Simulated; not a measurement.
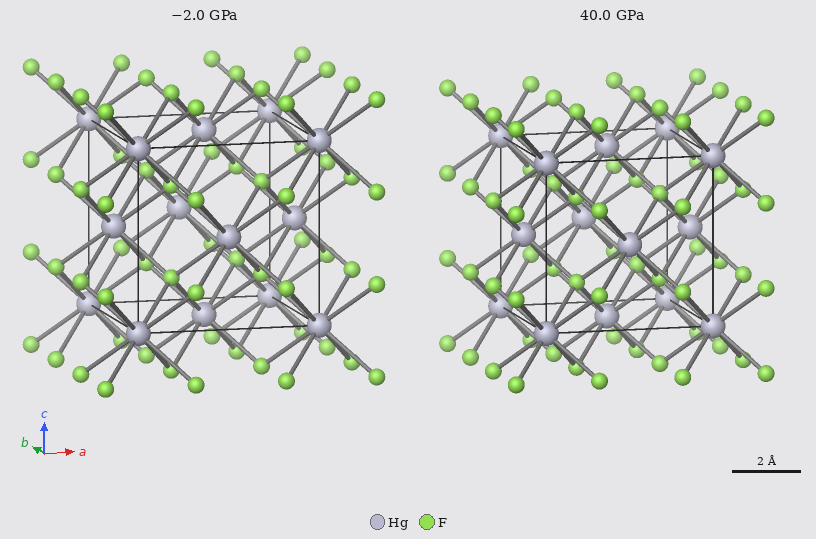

A crystal of HgF2 (set up in Fm-3m), relaxed (cell and atoms) at several target pressures. The picture shows the first and the last member. A ball-and-stick model of the conventional cell (4 times the calculation's cell), seen slightly off an axis. Lengths and directions refer to the drawn axes.

Computed with an electronic-structure code: DFT PBEsol, scalar-relativistic, plane waves, PAW. (plane-wave cutoff 420 eV; k-point mesh 8 × 8 × 8 at −2.0 to 10.0, 10 × 10 × 10 at 20.0 and 40.0 GPa; occupations gaussian; smearing width 0.02 eV; no spin polarisation; cell and atoms relaxed; force threshold 0.008 eV/Å)

| pressure (GPa) | volume (Å³/atom) | a (Å) |
| --- | --- | --- |
| −2.0 | 14.461 | 5.578 |
| 0.0 | 14.162 | 5.539 |
| 2.0 | 13.891 | 5.504 |
| 5.0 | ? | ? |
| 10.0 | 13.064 | 5.392 |
| 20.0 | 12.319 | 5.287 |
| 40.0 | 11.311 | 5.139 |

**Fill in the missing row.**

Murnaghan's form V = V₀(1 + B′P/B₀)^(−1/B′), with V₀ = 14.162 Å³ from the row at zero pressure, fits the other rows with B₀ = 102 GPa and B′ = 4.56 (largest miss 0.008 Å³). At 5.0 GPa it gives 14.162 × (1 + 4.56 × 5.0/102)^(−1/4.56) = 13.549 Å³ per atom. The calculation gives 13.554 Å³/atom (a = 5.459 Å). The estimate is 0.005 Å³/atom too low. From the first member to the last: F–Hg 2.415 → 2.225 Å.

The whole series:

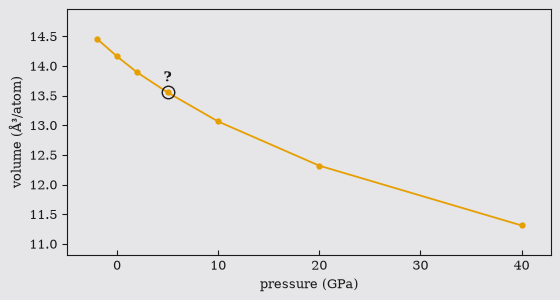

Cost: 7 of the runs behind this (inputs of 3 atoms) took 5.8 to 16 s of wall time each (median 9.9 s), on one thread (processor not recorded). Of these: PBEsol cell relaxation, 16 s. The program was a development build.
